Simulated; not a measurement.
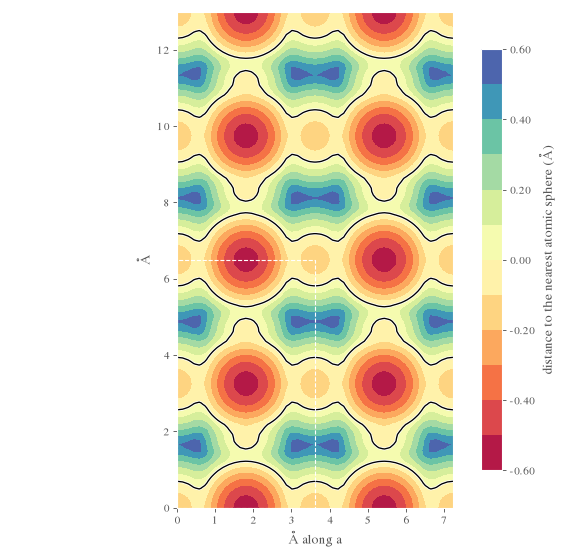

Map of the distance to the nearest atomic sphere in TiSi (Pmm2, No. 25), computed on the section z = 0.290 (parallel to a and b; the dashed line is one cell). The black line marks the spheres' surfaces; positive values are empty space; unlabelled circles belong to atoms above or below the section.

Atoms are hard spheres with covalent radii (Cordero): Ti 1.60 Å, Si 1.11 Å.

Origin of the cell: the input geometry of an electronic-structure calculation (not necessarily at equilibrium).

```cif
data_structure
_symmetry_space_group_name_H-M 'Pmm2'
_symmetry_Int_Tables_number 25
_cell_length_a 3.6180
_cell_length_b 6.4920
_cell_length_c 4.9730
_cell_angle_alpha 90.000
_cell_angle_beta 90.000
_cell_angle_gamma 90.000
_cell_volume 116.81
loop_
_atom_site_label
_atom_site_type_symbol
_atom_site_symmetry_multiplicity
_atom_site_Wyckoff_symbol
_atom_site_fract_x
_atom_site_fract_y
_atom_site_fract_z
_atom_site_occupancy
Ti1 Ti 1 b 0.00000 0.50000 0.00000 1
Ti2 Ti 1 d 0.50000 0.50000 0.50000 1
Si1 Si 2 g 0.00000 0.76600 0.62500 1
Si2 Si 2 h 0.50000 0.28800 0.07800 1
Ti3 Ti 1 c 0.50000 0.00000 0.50000 1
Ti4 Ti 1 a 0.00000 0.00000 0.00000 1
```

**Where is the largest hole in this section, and how large is it?**

At 0.127, 0.250, 0.290 (fractional), where the distance reaches 0.62 Å; it is enclosed by 4 Ti + 2 Si. It is the largest hole of the crystal.

**How much of the crystal lies outside the spheres?**

About 24 % of the cell's volume, and 45 % of this section's area.

**What can pass through?**

The largest sphere that fits anywhere has a diameter of 1.24 Å; the largest that can travel through the crystal, about 0.6 Å.

Run time: the run behind this (8 atoms in its input) took 7.4 s of wall time on 2 threads of Arm Neoverse V2, with a peak memory of 0.41 GiB. The command was `dft run input.yaml --threads 2 --pin off --max-ram 5120MiB --backend cpu --events-out ev --progress --plain --runs-dir out`. The host was shared, and the program was a development build.
